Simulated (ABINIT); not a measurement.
# Optical-spectrum calculation, with input and output: Ta (part 2 of 2)

Continued. System: Ta (2 atoms in the cell). Method: Kohn-Sham DFT of a periodic cell, LDA, PseudoDojo NC SR LDA v0.4.1 standard, no spin polarisation (ABINIT 10.8.3); cutoff 707.5 eV, 18×18×8 k-mesh, fermi-dirac of 0.2 eV. The structure derives from a Materials Project entry.

Geometry of the input (Å; fractional positions):
```
2.9004  0.0000  0.0000
-1.4502  2.5118  0.0000
0.0000  0.0000  5.1663
Ta 0.3333  0.6667  0.2500
Ta 0.6667  0.3333  0.7500
```

### The program's output, continued
```
 ------------------------------------------------
 Atom  Sphere_radius  Integrated_density
    1        2.00000          9.24030709
    2        2.00000          9.24030709
================================================================================

 ----iterations are completed or convergence reached----

 Mean square residual over all n,k,spin=   24.217E-07; max=  71.156E-05
 reduced coordinates (array xred) for    2 atoms
       0.333333333333      0.666666666667      0.250000000000
       0.666666666667      0.333333333333      0.750000000000
 rms dE/dt=  2.4291E-30; max dE/dt=  4.2073E-30; dE/dt below (all hartree)
    1       0.000000000000      0.000000000000      0.000000000000
    2      -0.000000000000      0.000000000000      0.000000000000

 cartesian coordinates (angstrom) at end:
    1     -0.00000000000000     1.67453059686667     1.29156850000000
    2      1.45018603630000     0.83726529843333     3.87470550000000

 cartesian forces (hartree/bohr) at end:
    1     -0.00000000000000     0.00000000000000    -0.00000000000000
    2      0.00000000000000    -0.00000000000000    -0.00000000000000
 frms,max,avg= 2.5587351E-31 3.8381026E-31   0.000E+00  0.000E+00  0.000E+00 h/b

 cartesian forces (eV/Angstrom) at end:
    1     -0.00000000000000     0.00000000000000    -0.00000000000000
    2      0.00000000000000    -0.00000000000000    -0.00000000000000
 frms,max,avg= 1.3157545E-29 1.9736317E-29   0.000E+00  0.000E+00  0.000E+00 e/A
 length scales=  1.889726125908  1.889726125908  1.889726125908 bohr
              =  1.000000000000  1.000000000000  1.000000000000 angstroms
 Fermi (or HOMO) energy (hartree) =   0.47627   Average Vxc (hartree)=  -0.48190
 Eigenvalues (hartree) for nkpt= 148  k points:
 kpt#   1, nband= 17, wtk=  0.00077, kpt=  0.0000  0.0000  0.0625 (reduced coord)
  -2.00778   -2.00567   -0.79148   -0.76208   -0.75737   -0.75737   -0.75439   -0.75439
   0.17929    0.29654    0.45456    0.47421    0.49721    0.49721    0.51730    0.51730
   0.58450
      occupation numbers for kpt#   1
   2.00000    2.00000    2.00000    2.00000    2.00000    2.00000    2.00000    2.00000
   2.00000    2.00000    1.90086    1.13896    0.10948    0.10948    0.00750    0.00750
   0.00000
 prteigrs : prtvol=0 or 1, do not print more k-points.

--- !EnergyTerms
iteration_state     : {dtset: 1, }
comment             : Components of total free energy in Hartree
kinetic             :  3.42324548211959E+01
hartree             :  1.53607476419348E+01
xc                  : -2.93395031099604E+01
Ewald energy        : -9.69966416983335E+01
psp_core            :  4.43309006941497E+00
local_psp           : -6.69332366288649E+01
non_local_psp       :  8.94818250230953E+00
internal            : -1.30294906402304E+02
'-kT*entropy'       : -1.26707783445376E-02
total_energy        : -1.30307577180648E+02
total_energy_eV     : -3.54584981344060E+03
band_energy         : -1.34020954824475E+01
...

 Cartesian components of stress tensor (hartree/bohr^3)
  sigma(1 1)=  4.29590342E-04  sigma(3 2)=  0.00000000E+00
  sigma(2 2)=  4.29590342E-04  sigma(3 1)=  0.00000000E+00
  sigma(3 3)=  3.85323834E-04  sigma(2 1)=  0.00000000E+00

-Cartesian components of stress tensor (GPa)         [Pressure= -1.2205E+01 GPa]
- sigma(1 1)=  1.26389842E+01  sigma(3 2)=  0.00000000E+00
- sigma(2 2)=  1.26389842E+01  sigma(3 1)=  0.00000000E+00
- sigma(3 3)=  1.13366186E+01  sigma(2 1)=  0.00000000E+00

================================================================================
== DATASET  2 ==================================================================

--- !DatasetInfo
iteration_state: {dtset: 2, }
dimensions: {natom: 2, nkpt: 148, mband: 23, nsppol: 1, nspinor: 1, nspden: 1, mpw: 1624, }
cutoff_energies: {ecut:  26.0, pawecutdg:  -1.0, }
electrons: {nelect:   2.60000000E+01, charge:   0.00000000E+00, occopt:   3.00000000E+00, tsmear:   7.34986444E-03, }
meta: {optdriver: 0, ionmov: 0, optcell: 0, iscf: -3, paral_kgb: 0, }
...

 mkfilename : getden/=0, take file _DEN from output of DATASET   1.

 Exchange-correlation functional for the present dataset will be:
  LDA: Perdew-Wang 92 LSD fit to Ceperley-Alder data - ixc=7
  J.P.Perdew and Y.Wang, PRB 45, 13244 (1992)

 Real(R)+Recip(G) space primitive vectors, cartesian coordinates (Bohr,Bohr^-1):
 R(1)=  5.4809089  0.0000000  0.0000000  G(1)=  0.1824515  0.1053384  0.0000000
 R(2)= -2.7404544  4.7466063  0.0000000  G(2)=  0.0000000  0.2106768  0.0000000
 R(3)=  0.0000000  0.0000000  9.7628430  G(3)=  0.0000000  0.0000000  0.1024292
 Unit cell volume ucvol=  2.5398736E+02 bohr^3
 Angles (23,13,12)=  9.00000000E+01  9.00000000E+01  1.20000000E+02 degrees

 getcut: wavevector=  0.0000  0.0000  0.0000  ngfft=  27  27  48
         ecut(hartree)=     26.000   => boxcut(ratio)=   2.06870
--------------------------------------------------------------------------------

================================================================================

--- !BeginCycle
iteration_state: {dtset: 2, }
solver: {iscf: -3, nstep: 120, nline: 4, wfoptalg: 0, }
tolerances: {tolwfr: 1.00E-12, }
...

     iter   Etot(hartree)      deltaE(h)  residm     vres2
 Non-SCF case, kpt    1 (  0.00000  0.00000  0.06250), residuals and eigenvalues=
  2.49E-13  7.25E-13  3.26E-13  1.36E-13  2.49E-13  5.26E-13  3.95E-13  1.84E-13
  1.27E-13  4.06E-13  1.08E-13  5.49E-13  2.44E-13  4.30E-13  5.42E-13  6.58E-13
  9.07E-13  3.29E-13  1.71E-13  3.16E-12  8.08E-11  3.52E-09  4.92E-07
 -2.0078E+00 -2.0057E+00 -7.9148E-01 -7.6208E-01 -7.5737E-01 -7.5737E-01
 -7.5439E-01 -7.5439E-01  1.7929E-01  2.9654E-01  4.5456E-01  4.7421E-01
  4.9721E-01  4.9721E-01  5.1730E-01  5.1730E-01  5.8450E-01  5.8450E-01
  6.6223E-01  6.6223E-01  7.9928E-01  9.3434E-01  9.6364E-01
 prteigrs : prtvol=0 or 1, do not print more k-points.

--- !ResultsGS
iteration_state: {dtset: 2, }
comment   : Summary of ground state results
lattice_vectors:
- [  5.4809089,   0.0000000,   0.0000000, ]
- [ -2.7404544,   4.7466063,   0.0000000, ]
- [  0.0000000,   0.0000000,   9.7628430, ]
lattice_lengths: [   5.48091,    5.48091,    9.76284, ]
lattice_angles: [ 90.000,  90.000, 120.000, ] # degrees, (23, 13, 12)
lattice_volume:   2.5398736E+02
convergence: {deltae:  0.000E+00, res2:  0.000E+00, residm:  9.995E-13, diffor:  0.000E+00, }
etotal    :  -1.30307577E+02
entropy   :   0.00000000E+00
fermie    :   4.76270693E-01
cartesian_stress_tensor: null
pressure_GPa: null
xred      :
- [  3.3333E-01,   6.6667E-01,   2.5000E-01, Ta]
- [  6.6667E-01,   3.3333E-01,   7.5000E-01, Ta]
cartesian_forces: null
force_length_stats: {min: null, max: null, mean: null, }
...

 Integrated electronic density in atomic spheres:
 ------------------------------------------------
 Atom  Sphere_radius  Integrated_density
    1        2.00000          9.24030709
    2        2.00000          9.24030709
================================================================================

 ----iterations are completed or convergence reached----

 Mean square residual over all n,k,spin=   40.015E-14; max=  99.950E-14
 reduced coordinates (array xred) for    2 atoms
       0.333333333333      0.666666666667      0.250000000000
       0.666666666667      0.333333333333      0.750000000000

 cartesian coordinates (angstrom) at end:
    1     -0.00000000000000     1.67453059686667     1.29156850000000
    2      1.45018603630000     0.83726529843333     3.87470550000000
 length scales=  1.889726125908  1.889726125908  1.889726125908 bohr
              =  1.000000000000  1.000000000000  1.000000000000 angstroms
 Eigenvalues (hartree) for nkpt= 148  k points:
 kpt#   1, nband= 23, wtk=  0.00077, kpt=  0.0000  0.0000  0.0625 (reduced coord)
  -2.00778   -2.00567   -0.79148   -0.76208   -0.75737   -0.75737   -0.75439   -0.75439
   0.17929    0.29654    0.45456    0.47421    0.49721    0.49721    0.51730    0.51730
   0.58450    0.58450    0.66223    0.66223    0.79928    0.93434    0.96364
      occupation numbers for kpt#   1
   2.00000    2.00000    2.00000    2.00000    2.00000    2.00000    2.00000    2.00000
   2.00000    2.00000    1.90086    1.13896    0.10948    0.10948    0.00750    0.00750
   0.00000    0.00000    0.00000    0.00000    0.00000    0.00000    0.00000
 prteigrs : prtvol=0 or 1, do not print more k-points.

--- !EnergyTerms
iteration_state     : {dtset: 2, }
comment             : Components of total free energy in Hartree
kinetic             :  3.42324549014639E+01
hartree             :  1.53607476419348E+01
xc                  : -2.93395031099604E+01
Ewald energy        : -9.69966416983335E+01
psp_core            :  4.43309006941497E+00
local_psp           : -6.69332366288649E+01
non_local_psp       :  8.94818256104501E+00
internal            : -1.30294906263300E+02
'-kT*entropy'       : -1.26708243137152E-02
total_energy        : -1.30307577087614E+02
...

--- !EnergyTermsDC
iteration_state     : {dtset: 2, }
comment             : '"Double-counting" decomposition of free energy'
band_energy         : -1.34020953178449E+01
Ewald energy        : -9.69966416983335E+01
psp_core            :  4.43309006941497E+00
xc_dc               : -2.43292594133812E+01
internal            : -1.30294906360145E+02
'-kT*entropy'       : -1.26708243137152E-02
total_energy_dc     : -1.30307577184458E+02
...

================================================================================
== DATASET  3 ==================================================================

--- !DatasetInfo
iteration_state: {dtset: 3, }
dimensions: {natom: 2, nkpt: 148, mband: 19, nsppol: 1, nspinor: 1, nspden: 1, mpw: 1624, }
cutoff_energies: {ecut:  26.0, pawecutdg:  -1.0, }
electrons: {nelect:   2.60000000E+01, charge:   0.00000000E+00, occopt:   3.00000000E+00, tsmear:   7.34986444E-03, }
meta: {optdriver: 8, wfk_task: 7, }
...

 mkfilename : getwfk/=0, take file _WFK from output of DATASET   2.

 Exchange-correlation functional for the present dataset will be:
  LDA: Perdew-Wang 92 LSD fit to Ceperley-Alder data - ixc=7
  J.P.Perdew and Y.Wang, PRB 45, 13244 (1992)

--------------------------------------------------------------------------------

 Computation of velocity matrix elements (DDK)

 Parameters extracted from the Abinit header:
    ecut:     26.0
    nkpt:    2592
    mband:   23
    nsppol:  1
    nspinor: 1
    useylm:  0
    inclvkb: 2
    bmin: 1, bmax: 23
    Computing diagonal and off-diagonal matrix elements
    Between band index bmin: 1, bmax: 23

== END DATASET(S) ==============================================================
================================================================================

 -outvars: echo values of variables after computation  --------
            acell      1.8897261259E+00  1.8897261259E+00  1.8897261259E+00 Bohr
           etotal1    -1.3030757718E+02
           etotal2    -1.3030757718E+02
           etotal3     0.0000000000E+00
            fcart1    -3.8381026331E-31  2.2159295884E-31 -0.0000000000E+00
                       3.8381026331E-31 -2.2159295884E-31 -0.0000000000E+00
            fcart3     0.0000000000E+00  0.0000000000E+00  0.0000000000E+00
                       0.0000000000E+00  0.0000000000E+00  0.0000000000E+00
            rprim      2.9003720726E+00  0.0000000000E+00  0.0000000000E+00
                      -1.4501860363E+00  2.5117958953E+00  0.0000000000E+00
                       0.0000000000E+00  0.0000000000E+00  5.1662740000E+00
           strten1     4.2959034229E-04  4.2959034227E-04  3.8532383373E-04
                       0.0000000000E+00  0.0000000000E+00  0.0000000000E+00
           strten3     0.0000000000E+00  0.0000000000E+00  0.0000000000E+00
                       0.0000000000E+00  0.0000000000E+00  0.0000000000E+00
           xangst     -1.4500682699E-17  1.6745305969E+00  1.2915685000E+00
                       1.4501860363E+00  8.3726529843E-01  3.8747055000E+00
             xred      3.3333333333E-01  6.6666666667E-01  2.5000000000E-01
                       6.6666666667E-01  3.3333333333E-01  7.5000000000E-01
 Calculation completed.
```

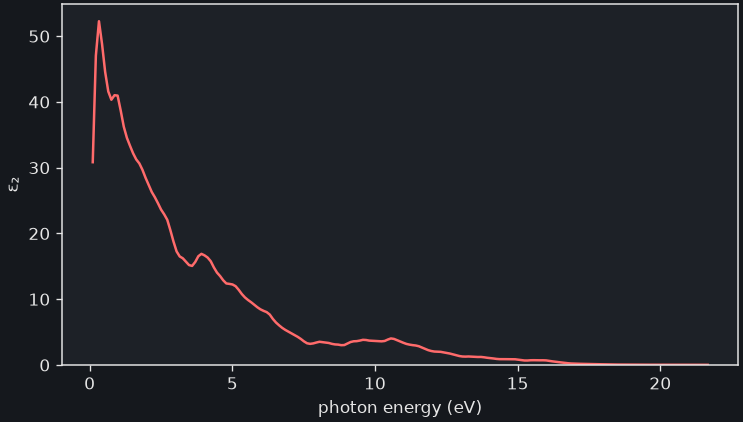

**Figure 1.** Imaginary part of the dielectric function (first component that the program prints). The highest peak, 52.3, lies at 0.33 eV.

### Summary

- outcome: converged
- space group (tolerance 0.01 Å): P6₃/mmc (194)
- electrons treated: 26
- free energy: −3545.8498 eV
- Fermi energy: 12.960 eV
- pressure: −12.20 GPa
- largest force (length of the vector): under 0.001 eV/Å
- hardware: 1 thread of Arm Neoverse V1, 24 GiB of memory available, shared host

### Notes

Points of doubt noted for this run: no intraband term. Spin–orbit coupling is left out, which matters for Ta. The cell is under a tension of 12.2 GPa at this level, so it is not at its equilibrium volume.
